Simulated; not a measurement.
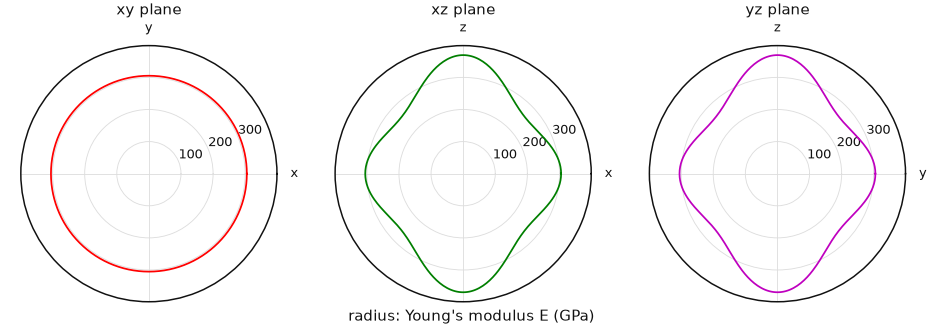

Plotted: Young's modulus as a function of direction in the xy, xz and yz planes.

Computed with an electronic-structure code: elastic stress-strain coefficients at zero temperature from small strains of the given cell, Voigt order xx yy zz yz xz xy, Cartesian axes of the cell vectors; plane waves with PAW datasets, Γ-centred k mesh. Level: LDA, no spin polarisation.

Q: For which of these solids was it computed?
A. ScAl, Pm-3m (No. 221), 18.1 Å³/atom, ions relaxed
B. TiAl₂, Cmmm (No. 65), 15.1 Å³/atom, ions relaxed
C. GaN, P6_3mc (No. 186), 11.1 Å³/atom, ions relaxed

A: C, GaN: E along x, y, z: 305, 305, 369 GPa. The others give: TiAl₂, E along x, y, z: 180, 192, 164 GPa; ScAl, E along x, y, z: 32.9, 32.9, 32.9 GPa.

For ScAl, limits of the calculation: metal sensitive to the k mesh.

For TiAl₂, limits of the calculation: bands taken in; metal sensitive to the k mesh.

Cost: of two of the runs behind this (LDA elastic-constant), the shorter needed 38 s of wall time and the longer 10 min, on one thread of Intel Xeon Platinum 8259CL (Skylake/Cascade Lake) or Intel Xeon at 2.7 GHz. Shared hosts; development build.
